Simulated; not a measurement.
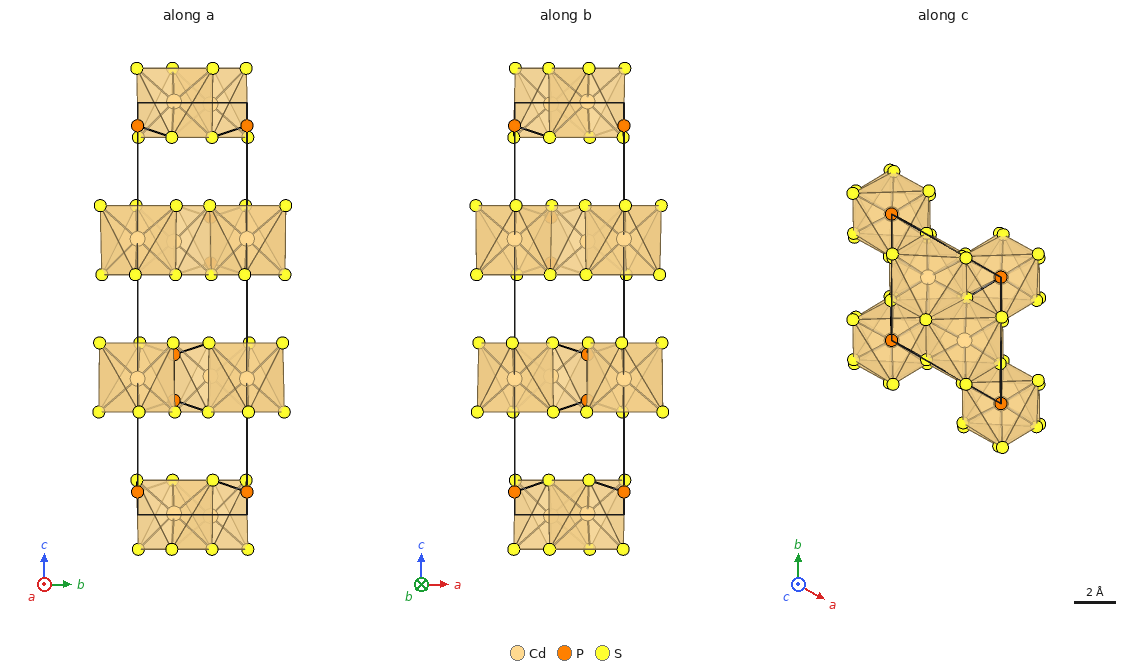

Drawn in the polyhedral manner and seen along the a axis, along the b axis and along the c axis. Lines trace the edges of the conventional unit cell. A few atoms beyond the faces are included.

The composition is CdPS3.

What is Cd bonded to?

Answer. Each Cd has six S in a distorted octahedral arrangement at about 2.7 Å.

Which atoms are bonded to S?

Answer. Each S has two Cd and one P in a trigonal pyramidal arrangement (about 2.7 Å to Cd, 2.0 Å to P).

Is the bonded network molecular, chain-like, layered or three-dimensional?

Answer. The contacts within bonding distance build CdPS3 layers parallel to (001).

Identify the polyhedra and their connectivity.

Answer. The polyhedra are CdS6 octahedra; they share edges.

The initial geometry was a structure listed in the Materials Project. Earlier steps of the study may have refined or changed the cell and positions. It was run through an electronic-structure code as a DFT input.

The PBEsol single point behind this (10 atoms in its input) took 28 s of wall time on 2 threads of Intel Xeon Platinum 8259CL (Skylake/Cascade Lake), with a peak memory of 0.85 GiB. The host was shared, so the time is rough. The program was a development build.
